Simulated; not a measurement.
```yaml
crystal:
  lattice:
    - [3.03098, 0.00000, 0.00000]
    - [0.00000, 4.17225, 0.00000]
    - [0.00000, 0.00000, 8.36339]
  atoms:
    - { symbol: Al, position: [0.00000, 0.00000, 0.74967] }
    - { symbol: Al, position: [0.00000, 0.50000, 0.00000] }
    - { symbol: Ru, position: [0.50000, 0.50000, 0.23995] }
    - { symbol: Ni, position: [0.50000, 0.00000, 0.00000] }
    - { symbol: Al, position: [0.00000, 0.00000, 0.25033] }
    - { symbol: Al, position: [0.00000, 0.50000, 0.50000] }
    - { symbol: Ru, position: [0.50000, 0.50000, 0.76005] }
    - { symbol: Ru, position: [0.50000, 0.00000, 0.50000] }
```

Space group Pmmm; computed without spin polarisation.

All numbers below come from an electronic-structure code, DFT PBE, scalar-relativistic, plane waves, PAW.

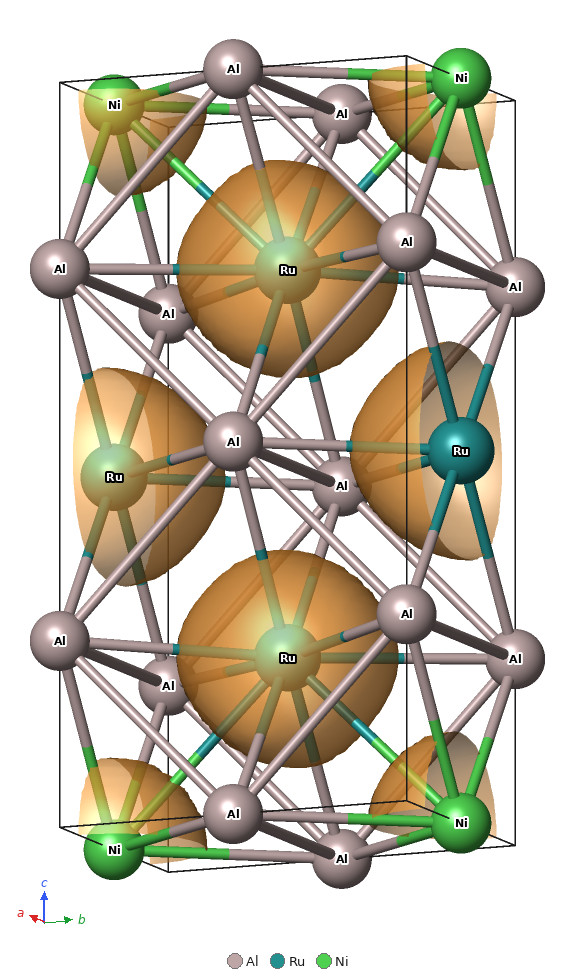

Al₄NiRu₃. Isosurface of the valence charge density (pseudo) at 0.4 e/Å³ (orange), seen at an oblique angle. Sticks mark near contacts.

Core electrons are frozen (PAW), and the valence fields are smoothed inside the atomic spheres.

### How is the density connected at this value?

At this value the density breaks into separate islands; it holds about 75 % of the electrons treated as valence (semicore included). It bridges none of the near contacts. It is pinched off along the shortest Al–Ru (2.51 Å), Al–Ni (2.58 Å), Ni–Ru (2.89 Å) and Al–Al (2.95 Å) contacts. On the grid the lowest density along these lines, outside the cores, is 0.3 e/Å³ (Al–Ru, 2.51 Å), 0.22 e/Å³ (Al–Ni, 2.58 Å), 0.26 e/Å³ (Ni–Ru, 2.89 Å) and 0.21 e/Å³ (Al–Al, 2.95 Å).

### Does the calculation make it a metal, or give it a gap?

It has no gap at the Fermi level in this calculation.

The PBE cell relaxation behind this (8 atoms in its input) took 38 s of wall time on 2 threads of AMD EPYC 9R45 (Zen 5), with a peak memory of 0.75 GiB. The command was `dft run input.yaml --threads 2 --pin off --max-ram 5120MiB --backend cpu --events-out ev --progress --plain --runs-dir out`. The host was shared with other jobs. The program was a development build.
